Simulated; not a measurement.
## Electronic structure of TlBiSe₂ in real space

The calculation's input:

```
crystal:
  lattice:
    - [2.1411642013, 1.236201728, 7.58498069]
    - [-2.1411642013, 1.236201728, 7.58498069]
    - [0.0, -2.472403456, 7.58498069]
  atoms:
    - { symbol: Bi, position: [0.0, 0.0, 0.0] }
    - { symbol: Tl, position: [0.5, 0.5, 0.5] }
    - { symbol: Se, position: [0.26119637, 0.26119637, 0.26119637] }
    - { symbol: Se, position: [0.73880363, 0.73880363, 0.73880363] }
hamiltonian:
  xc: lda
  pseudopotentials: { kind: paw }
kpoints:
  mp_grid: { grid: [7, 7, 7] }
scf:
  occupations: { method: fermi_dirac, width: 0.05 }
output:
  forces: true
  stress: true
  eigenvalues: true
  write_density: true
  write_potential: true
  elf: true
  volumetric_format: npy
```

Command:

```sh
dft run input.yaml --threads 2 --pin off --max-ram 5632MiB --backend cpu --events-out ev --progress --plain --runs-dir out
```

Below, planes, directions and counts refer to the conventional cell (a = 4.28 Å, b = 4.28 Å, c = 22.75 Å, α = 90.00°, β = 90.00°, γ = 120.00°).

Space group R-3m; a cell that goes back to a database of computed crystals (as listed there, or changed since), not necessarily the ambient phase; computed pressure about −3 GPa in this cell.

All numbers below come from an electronic-structure code, Kohn-Sham DFT of a periodic cell, LDA, built-in PAW.

The density is the valence pseudo-density of a PAW calculation; it isn't the true density close to the nuclei.

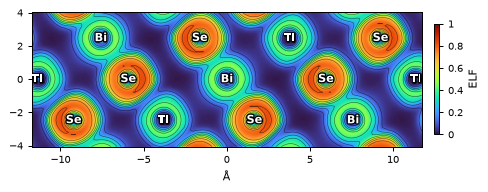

Figure 1. ELF on the (110) plane of the conventional cell.

> Interpret the plot.

- Atoms in the plane: Bi, Tl and Se.
- Bi–Se (2.97 Å): the ELF is about 0.40 at the midpoint.
- Tl–Se (3.28 Å): the ELF is about 0.15 at the midpoint.
- The features right at Bi lie inside the PAW spheres, where the map follows smoothed inner orbitals and isn't to be read closely.

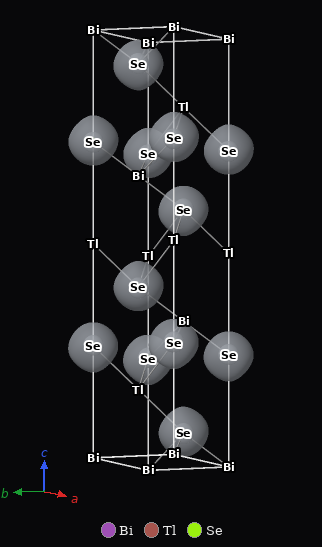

Figure 2. Isosurface of the ELF at 0.65 (grey), seen at an oblique angle. Core shells and regions of very low density are left out. Sticks mark near contacts.

> Identify the bonds, lone pairs and shells in this picture.

The ELF exceeds this value in six regions wrapped around Se (the valence shell of each), counted in one cell of 12 atoms. Any copies at cell faces, edges or corners count once.
